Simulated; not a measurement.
Run report: Ga$_{16}$P$_{16}$H (charge +1), geometry relaxation (part 2 of 2)

Continued. System: Ga$_{16}$P$_{16}$H (defect cell, 33 atoms in the cell, total charge +1). Method: DFT PBE, scalar-relativistic, plane waves, PAW, no spin polarisation; cutoff 420 eV, 2×2×2 k-mesh, Gaussian smearing of 0.01 eV. The structure derives from a Materials Project entry. It belongs to a series of runs on one base structure; here: H interstitial, charge +1, atoms relaxed at the host's cell.

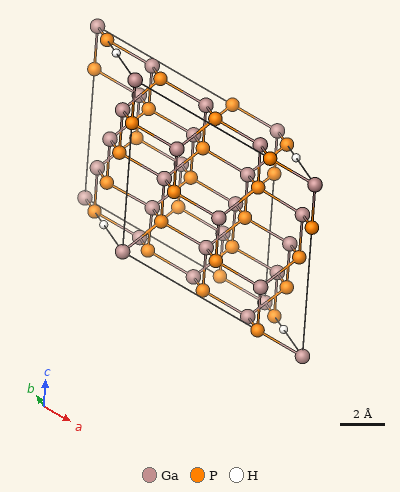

The geometry at step 2 of the log (ball-and-stick view of the cell of the calculation, seen slightly off an axis).

## Output, continued
```
  k-point 2: bands = ["-7.8431", "-7.8431", "-7.8431", "-7.8308", "-7.8308", "-7.8308", "-7.8201", "-7.8169", "-7.8169", "-7.8169", "-7.8061", "-7.8061", "-7.8061", "-7.8043", "-7.8043", "-7.7939", "-7.7380", "-7.7380", "-7.7380", "-7.7265", "-7.7265", "-7.7265", "-7.7215", "-7.7215", "-7.7215", "-7.7190", "-7.7190", "-7.7188", "-7.7188", "-7.7188", "-7.7083", "-7.7083", "-7.7083", "-7.7028", "-7.7028", "-7.7028", "-7.7023", "-7.7023", "-7.7023", "-7.7015",
      "-7.6927", "-7.6927", "-7.6927", "-7.6859", "-7.6859", "-7.6809", "-7.6809", "-7.6809", "-7.6777", "-7.6777", "-7.6774", "-7.6745", "-7.6745", "-7.6745", "-7.6719", "-7.6719", "-7.6652", "-7.6652", "-7.6652", "-7.6612", "-7.6523", "-7.6523", "-7.6523", "-7.6492", "-7.6492", "-7.6492", "-7.6435", "-7.6420", "-7.6420", "-7.6351", "-7.6351", "-7.6254", "-7.6254", "-7.6254", "-7.6248", "-7.6248", "-7.6248", "-7.6240", "-7.6240", "-7.6197",
      "-4.7426", "-4.5458", "-4.5458", "-4.5319", "-4.5319", "-4.5319", "-3.6015", "-3.5866", "-3.5866", "-3.5866", "-2.6576", "-2.6576", "-2.6576", "-2.6387", "-2.6387", "-2.6387", "0.0434", "0.2813", "0.2813", "0.2813", "0.3010", "0.3010", "0.3181", "0.3287", "0.3287", "0.3287", "2.3103", "3.0620", "3.0620", "3.0669", "3.0669", "3.0669", "3.1054", "3.3010", "3.3010", "3.3179", "3.3179", "3.3179", "3.4262", "3.4262",
      "3.4262", "3.4812", "3.4812", "3.4812", "5.0440", "5.0440", "5.0440", "5.1074", "5.1074", "5.1074", "5.1368", "5.1368", "5.1368", "5.1551", "5.1551", "5.1551", "5.6278", "5.6278", "5.6505", "5.6505", "5.6505", "5.6577", "5.6577", "5.6577", "6.3661", "8.3385", "8.3385", "8.3385", "8.5447", "8.9588", "8.9588", "8.9588", "9.0031", "9.0031", "10.1226", "10.3773", "10.3773", "10.3773", "10.4041", "10.4041",
      "10.7458", "11.2854", "11.2854", "11.2854", "11.3975", "11.3975", "11.3975", "11.4269", "11.4269", "11.4425", "11.4425", "11.4425", "11.5001", "11.5001", "11.5001", "11.5151", "11.5413"]
--- Relaxed structure (3 steps of the walk, 3 accepted, 0 SCFs on fresh bases) ---
  F+E_penalty+E_count = -72653.37718844 eV   max|allowed force component| = 6.004e-3 eV/Å
  atoms:
    - { symbol: Ga, position: [0.2525410466671672, 0.5, 0.25254104666716715] }
    - { symbol: Ga, position: [0.5, 0.25, 0.25] }
    - { symbol: Ga, position: [0.75, 0.0, 0.25] }
    - { symbol: Ga, position: [0.7474589533328327, 0.5, 0.7474589533328327] }
    - { symbol: Ga, position: [-1.0842021724855044e-19, 0.5, 0.49950956063766916] }
    - { symbol: Ga, position: [0.25, 0.25, 0.5] }
    - { symbol: Ga, position: [0.5004904393623308, 0.0004904393623308517, 0.5004904393623308] }
    - { symbol: Ga, position: [0.75, 0.75, 0.5] }
    - { symbol: Ga, position: [1.0, 0.7525410466671671, 0.2525410466671671] }
    - { symbol: Ga, position: [0.49950956063766916, 0.5, 5.421010862427522e-20] }
    - { symbol: Ga, position: [0.7474589533328326, 0.2474589533328328, 0.0] }
    - { symbol: Ga, position: [0.0, 0.2474589533328328, 0.7474589533328326] }
    - { symbol: Ga, position: [0.25, 1.0, 0.75] }
    - { symbol: Ga, position: [0.5, 0.75, 0.75] }
    - { symbol: Ga, position: [-1.6263032587282567e-19, -0.0004904393623308869, 0.0] }
    - { symbol: Ga, position: [0.2525410466671672, 0.7525410466671674, 0.0] }
    - { symbol: P, position: [0.24520469713970658, 0.4999999999999999, 0.0] }
    - { symbol: P, position: [0.49874169359101195, 0.250006172233631, 0.0] }
    - { symbol: P, position: [0.7500061722336309, -0.001258306408988219, 0.0] }
    - { symbol: P, position: [0.750006172233631, 0.5, 0.49874169359101195] }
    - { symbol: P, position: [0.0, 0.4999999999999999, 0.24520469713970658] }
    - { symbol: P, position: [0.24999382776636908, 0.24873552135738095, 0.24999382776636905] }
    - { symbol: P, position: [0.5012583064089882, 0.001258306408988094, 0.251264478642619] }
    - { symbol: P, position: [0.7487355213573809, 0.749993827766369, 0.24999382776636908] }
    - { symbol: P, position: [0.0, 0.7452046971397065, 0.0] }
    - { symbol: P, position: [0.49874169359101195, 0.5, 0.750006172233631] }
    - { symbol: P, position: [0.7547953028602934, 0.2547953028602934, 0.7547953028602934] }
    - { symbol: P, position: [0.0, 0.250006172233631, 0.49874169359101195] }
    - { symbol: P, position: [0.2512644786426191, 0.0012583064089881496, 0.5012583064089882] }
    - { symbol: P, position: [0.5012583064089882, 0.7512644786426191, 0.5012583064089882] }
    - { symbol: P, position: [0.0, -0.001258306408988219, 0.7500061722336309] }
    - { symbol: P, position: [0.2499938277663691, 0.749993827766369, 0.7487355213573809] }
    - { symbol: H, position: [0.0, 0.5, 0.0] }
```

## Trajectory as extended XYZ (Å, eV, eV/Å), 3 frames, from step=1 to step=3
```
33
Lattice="5.5051 5.5051 -5.5051 -5.5051 -5.5051 -5.5051 -5.5051 5.5051 5.5051" Properties=species:S:1:pos:R:3:forces:R:3 step=1 energy=-72653.35406
Ga   -2.7526    0.0116   -2.7526    0.0000   0.0800   0.0000
Ga    0.0000    2.7526   -2.7526    0.0000   0.0000   0.0000
Ga    2.7526    5.5051   -2.7526    0.0000   0.0000   0.0000
Ga   -2.7526    5.4935   -2.7526    0.0000  -0.0800   0.0000
Ga   -5.5004   -0.0047   -0.0047   -0.1307   0.1307   0.1307
Ga   -2.7526    2.7526    0.0000    0.0000   0.0000   0.0000
Ga   -0.0047    5.5098   -0.0047    0.1307  -0.1307   0.1307
Ga   -2.7526    2.7526   -5.5051    0.0000   0.0000   0.0000
Ga   -0.0116    2.7526   -8.2577   -0.0800   0.0000   0.0000
Ga   -0.0047   -0.0047   -5.5004    0.1307   0.1307  -0.1307
Ga    2.7526    2.7526   -5.4935    0.0000   0.0000   0.0800
Ga   -5.4935    2.7526    2.7526    0.0800   0.0000   0.0000
Ga   -8.2577    0.0000   -2.7526    0.0000   0.0000   0.0000
Ga   -5.5051    2.7526   -2.7526    0.0000   0.0000   0.0000
Ga    0.0047    0.0047    0.0047   -0.1307  -0.1307  -0.1307
Ga   -2.7526   -2.7526   -5.5167    0.0000   0.0000  -0.0800
P    -1.3866   -1.3866   -4.1185   -0.1744  -0.1744   0.1744
P     1.3730    1.3730   -4.1259   -0.0238  -0.0238  -0.0033
P     4.1322    4.1322   -4.1259    0.0238   0.0238  -0.0033
P    -1.3730    4.1259   -4.1322    0.0238   0.0033  -0.0238
P    -4.1185   -1.3866   -1.3866    0.1744  -0.1744  -0.1744
P    -1.3730    1.3792   -1.3730    0.0238  -0.0033   0.0238
P     1.3730    4.1322   -1.3792   -0.0238   0.0238   0.0033
P    -1.3792    1.3730   -6.8781    0.0033  -0.0238   0.0238
P    -4.1185   -4.1185   -4.1185    0.1744   0.1744   0.1744
P    -4.1322    4.1259   -1.3730   -0.0238   0.0033   0.0238
P    -1.3866    6.8917   -1.3866   -0.1744   0.1744  -0.1744
P    -4.1259    1.3730    1.3730   -0.0033  -0.0238  -0.0238
P    -1.3792    4.1322    1.3730    0.0033   0.0238  -0.0238
P    -4.1322    1.3792   -4.1322   -0.0238  -0.0033  -0.0238
P    -4.1259    4.1322    4.1322   -0.0033   0.0238   0.0238
P    -6.8781    1.3730   -1.3792    0.0238  -0.0238   0.0033
H    -2.7526   -2.7526   -2.7526    0.0000   0.0000   0.0000
33
Lattice="5.5051 5.5051 -5.5051 -5.5051 -5.5051 -5.5051 -5.5051 5.5051 5.5051" Properties=species:S:1:pos:R:3:forces:R:3 step=2 energy=-72653.37539
Ga   -2.7526    0.0252   -2.7526    0.0000   0.0243   0.0000
Ga    0.0000    2.7526   -2.7526    0.0000   0.0000   0.0000
Ga    2.7526    5.5051   -2.7526    0.0000   0.0000   0.0000
Ga   -2.7526    5.4799   -2.7526    0.0000  -0.0243   0.0000
Ga   -5.4981   -0.0071   -0.0071   -0.0460   0.0460   0.0460
Ga   -2.7526    2.7526    0.0000    0.0000   0.0000   0.0000
Ga   -0.0071    5.5122   -0.0071    0.0460  -0.0460   0.0460
Ga   -2.7526    2.7526   -5.5051    0.0000   0.0000   0.0000
Ga   -0.0252    2.7526   -8.2577   -0.0243   0.0000   0.0000
Ga   -0.0071   -0.0071   -5.4981    0.0460   0.0460  -0.0460
Ga    2.7526    2.7526   -5.4799    0.0000   0.0000   0.0243
Ga   -5.4799    2.7526    2.7526    0.0243   0.0000   0.0000
Ga   -8.2577    0.0000   -2.7526    0.0000   0.0000   0.0000
Ga   -5.5051    2.7526   -2.7526    0.0000   0.0000   0.0000
Ga    0.0071    0.0071    0.0071   -0.0460  -0.0460  -0.0460
Ga   -2.7526   -2.7526   -5.5303    0.0000   0.0000  -0.0243
P    -1.4011   -1.4011   -4.1040   -0.0382  -0.0382   0.0382
P     1.3683    1.3683   -4.1230    0.0038   0.0038   0.0002
P     4.1368    4.1368   -4.1230   -0.0038  -0.0038   0.0002
P    -1.3683    4.1230   -4.1368   -0.0038  -0.0002   0.0038
P    -4.1040   -1.4011   -1.4011    0.0382  -0.0382  -0.0382
P    -1.3683    1.3821   -1.3683   -0.0038   0.0002  -0.0038
P     1.3683    4.1368   -1.3821    0.0038  -0.0038  -0.0002
P    -1.3821    1.3683   -6.8734   -0.0002   0.0038  -0.0038
P    -4.1040   -4.1040   -4.1040    0.0382   0.0382   0.0382
P    -4.1368    4.1230   -1.3683    0.0038  -0.0002  -0.0038
P    -1.4011    6.9062   -1.4011   -0.0382   0.0382  -0.0382
P    -4.1230    1.3683    1.3683    0.0002   0.0038   0.0038
P    -1.3821    4.1368    1.3683   -0.0002  -0.0038   0.0038
P    -4.1368    1.3821   -4.1368    0.0038   0.0002   0.0038
P    -4.1230    4.1368    4.1368    0.0002  -0.0038  -0.0038
P    -6.8734    1.3683   -1.3821   -0.0038   0.0038  -0.0002
H    -2.7526   -2.7526   -2.7526    0.0000   0.0000   0.0000
33
Lattice="5.5051 5.5051 -5.5051 -5.5051 -5.5051 -5.5051 -5.5051 5.5051 5.5051" Properties=species:S:1:pos:R:3:forces:R:3 step=3 energy=-72653.37719
Ga   -2.7526    0.0280   -2.7526    0.0000  -0.0060   0.0000
Ga    0.0000    2.7526   -2.7526    0.0000   0.0000   0.0000
Ga    2.7526    5.5051   -2.7526    0.0000   0.0000   0.0000
Ga   -2.7526    5.4771   -2.7526    0.0000   0.0060   0.0000
Ga   -5.5024   -0.0027   -0.0027   -0.0042   0.0042   0.0042
Ga   -2.7526    2.7526    0.0000    0.0000   0.0000   0.0000
Ga   -0.0027    5.5078   -0.0027    0.0042  -0.0042   0.0042
Ga   -2.7526    2.7526   -5.5051    0.0000   0.0000   0.0000
Ga   -0.0280    2.7526   -8.2577    0.0060   0.0000   0.0000
Ga   -0.0027   -0.0027   -5.5024    0.0042   0.0042  -0.0042
Ga    2.7526    2.7526   -5.4771    0.0000   0.0000  -0.0060
Ga   -5.4771    2.7526    2.7526   -0.0060   0.0000   0.0000
Ga   -8.2577    0.0000   -2.7526    0.0000   0.0000   0.0000
Ga   -5.5051    2.7526   -2.7526    0.0000   0.0000   0.0000
Ga    0.0027    0.0027    0.0027   -0.0042  -0.0042  -0.0042
Ga   -2.7526   -2.7526   -5.5331    0.0000   0.0000   0.0060
P    -1.4027   -1.4027   -4.1024   -0.0018  -0.0018   0.0018
P     1.3693    1.3693   -4.1219   -0.0046  -0.0046  -0.0025
P     4.1358    4.1358   -4.1219    0.0046   0.0046  -0.0025
P    -1.3693    4.1219   -4.1358    0.0046   0.0025  -0.0046
P    -4.1024   -1.4027   -1.4027    0.0018  -0.0018  -0.0018
P    -1.3693    1.3832   -1.3693    0.0046  -0.0025   0.0046
P     1.3693    4.1358   -1.3832   -0.0046   0.0046   0.0025
P    -1.3832    1.3693   -6.8744    0.0025  -0.0046   0.0046
P    -4.1024   -4.1024   -4.1024    0.0018   0.0018   0.0018
P    -4.1358    4.1219   -1.3693   -0.0046   0.0025   0.0046
P    -1.4027    6.9078   -1.4027   -0.0018   0.0018  -0.0018
P    -4.1219    1.3693    1.3693   -0.0025  -0.0046  -0.0046
P    -1.3832    4.1358    1.3693    0.0025   0.0046  -0.0046
P    -4.1358    1.3832   -4.1358   -0.0046  -0.0025  -0.0046
P    -4.1219    4.1358    4.1358   -0.0025   0.0046   0.0046
P    -6.8744    1.3693   -1.3832    0.0046  -0.0046   0.0025
H    -2.7526   -2.7526   -2.7526    0.0000   0.0000   0.0000
```

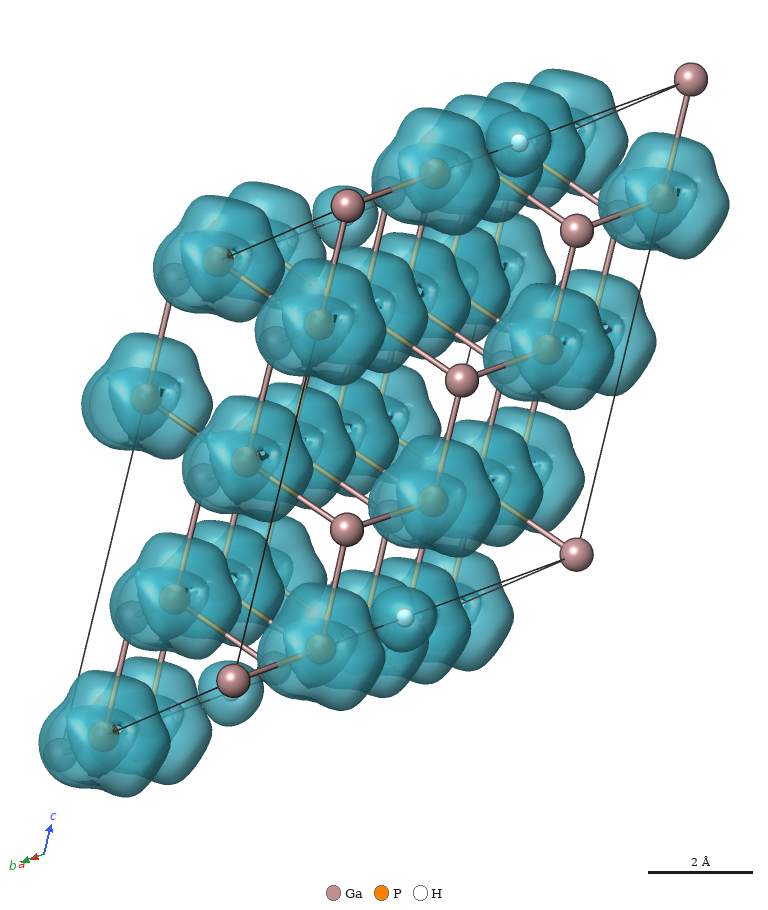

Isosurface of the electron localisation function at 0.7 (cyan), seen at an oblique angle. Only the valence region is drawn (cores and ρ < 0.01 e/Å³ removed). Sticks mark near contacts. The outline is the calculation cell. Values along the shortest contacts: Ga–P (2.38 Å): the ELF is about 0.75 at the midpoint. In a PAW calculation such maps are meaningful between the atoms, not at the nuclei.

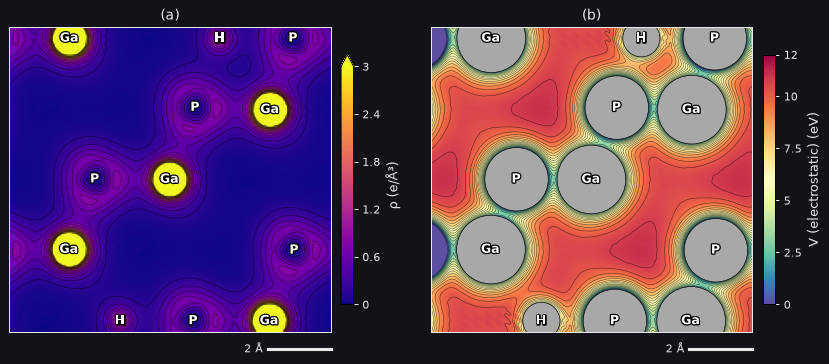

(a) valence pseudo-density; (b) electrostatic potential energy of an electron on the (011̄) plane of the calculation cell. Grey discs, where drawn, cover atomic cores. The plane passes through Ga, P and H nuclei. P–H (2.34 Å): ρ is about 0.27 e/Å³ halfway, with its minimum of 0.19 e/Å³ about 1.5 Å from P. Ga–P (2.38 Å): ρ is about 0.51 e/Å³ halfway. Ga–P (2.42 Å): the density is about 0.48 e/Å³ at the midpoint. The density dies away to nearly zero in the voids. Outside the cores the potential energy rises away from the atoms and is highest about 2.2 Å from the nearest atoms; outside the discs it spans about 10 eV, and its zero is arbitrary.

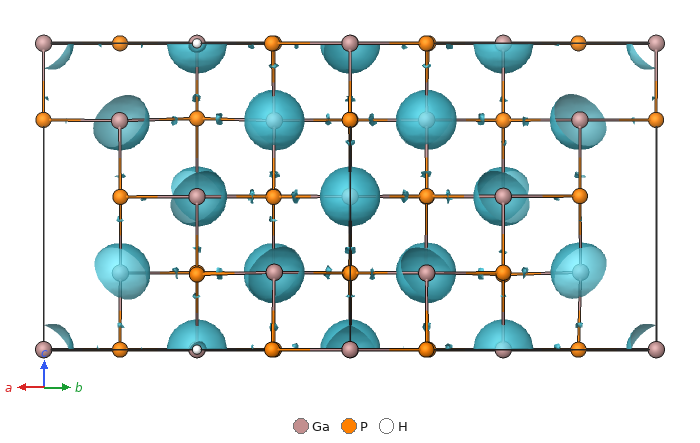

Isosurface of the valence electron density at 0.8 e/Å³ (cyan), seen along [110]. Sticks mark near contacts. The outline is the calculation cell. At this value the density breaks into separate islands; it holds about 50 % of the electrons treated as valence (semicore included). It is pinched off along the P–H (2.34 Å), Ga–P (2.38 Å) and Ga–P (2.42 Å) contacts. On the grid the lowest density along these lines, outside the cores, is 0.19 e/Å³ (P–H, 2.34 Å), 0.5 e/Å³ (Ga–P, 2.38 Å) and 0.47 e/Å³ (Ga–P, 2.42 Å).

The run was set up as follows.

## Input file
```yaml
crystal:
  lattice:
    - [5.5051169748, 5.5051169748, -5.5051169748]
    - [-5.5051169748, -5.5051169748, -5.5051169748]
    - [-5.5051169748, 5.5051169748, 5.5051169748]
  atoms:
    - { symbol: Ga, position: [0.2510516504, 0.5, 0.2510516504] }
    - { symbol: Ga, position: [0.5, 0.25, 0.25] }
    - { symbol: Ga, position: [0.75, 0.0, 0.25] }
    - { symbol: Ga, position: [0.7489483496, 0.5, 0.7489483496] }
    - { symbol: Ga, position: [0.0, 0.5, 0.4991448208] }
    - { symbol: Ga, position: [0.25, 0.25, 0.5] }
    - { symbol: Ga, position: [0.5008551792, 0.0008551792, 0.5008551792] }
    - { symbol: Ga, position: [0.75, 0.75, 0.5] }
    - { symbol: Ga, position: [1.0, 0.7510516504, 0.2510516504] }
    - { symbol: Ga, position: [0.4991448208, 0.5, 0.0] }
    - { symbol: Ga, position: [0.7489483496, 0.2489483496, 0.0] }
    - { symbol: Ga, position: [0.0, 0.2489483496, 0.7489483496] }
    - { symbol: Ga, position: [0.25, 1.0, 0.75] }
    - { symbol: Ga, position: [0.5, 0.75, 0.75] }
    - { symbol: Ga, position: [0.0, -0.0008551792, 0.0] }
    - { symbol: Ga, position: [0.2510516504, 0.7510516504, 0.0] }
    - { symbol: P, position: [0.2481301851, 0.5, 0.0] }
    - { symbol: P, position: [0.4994311491, 0.2500329484, 0.0] }
    - { symbol: P, position: [0.7500329484, -0.0005688509, 0.0] }
    - { symbol: P, position: [0.7500329484, 0.5, 0.4994311491] }
    - { symbol: P, position: [0.0, 0.5, 0.2481301851] }
    - { symbol: P, position: [0.2499670516, 0.2493982007, 0.2499670516] }
    - { symbol: P, position: [0.5005688509, 0.0005688509, 0.2506017993] }
    - { symbol: P, position: [0.7493982007, 0.7499670516, 0.2499670516] }
    - { symbol: P, position: [0.0, 0.7481301851, 0.0] }
    - { symbol: P, position: [0.4994311491, 0.5, 0.7500329484] }
    - { symbol: P, position: [0.7518698149, 0.2518698149, 0.7518698149] }
    - { symbol: P, position: [0.0, 0.2500329484, 0.4994311491] }
    - { symbol: P, position: [0.2506017993, 0.0005688509, 0.5005688509] }
    - { symbol: P, position: [0.5005688509, 0.7506017993, 0.5005688509] }
    - { symbol: P, position: [0.0, -0.0005688509, 0.7500329484] }
    - { symbol: P, position: [0.2499670516, 0.7499670516, 0.7493982007] }
    - { symbol: H, position: [0.0, 0.5, 0.0] }
  host:
    lattice:
      - [0.0, 2.7525584874, 2.7525584874]
      - [2.7525584874, 0.0, 2.7525584874]
      - [2.7525584874, 2.7525584874, 0.0]
    atoms:
      - { symbol: Ga, position: [0.0, 0.0, 0.0] }
      - { symbol: P, position: [0.25, 0.25, 0.25] }
total_charge: 1
basis:
  ecutwfc: 420
  xc_grid: 2
kpoints:
  mp_grid: { grid: [2, 2, 2], shift: [0.0, 0.0, 0.0] }
hamiltonian:
  xc: pbe
scf:
  occupations: { method: gaussian, width: 0.01 }
output:
  forces: true
  stress: false
  eigenvalues: true
  charged_corrections:
    defect_position: [0.0, 0.5, 0.0]
    epsilon: [[12.8535, 0.0, 0.0], [0.0, 12.8535, 0.0], [0.0, 0.0, 12.8535]]
  write_density: true
  write_potential: true
  elf: true
  volumetric_format: npy
relax:
  adjacent_minimum: "off"
  f_tol: 0.025
  max_steps: 45
```

Run as:
```bash
dft run input.yaml --threads 4 --pin off --max-ram 8192MiB --backend cpu --events-out ev --progress --plain --runs-dir out
```

## Results in brief

```csv
quantity,value
outcome,converged
electrons treated,288
free energy,−72653.3772 eV
Fermi energy,6.716 eV
gap on the k-point mesh,none (metallic)
final volume,667.36 Å³
largest force (length of the vector) at the end,0.007 eV/Å
hardware,"4 threads of Arm Neoverse V1, 24 GiB of memory available, shared host"
wall time,30 s (CPU time 1.9 min)
peak memory,2 GiB
```
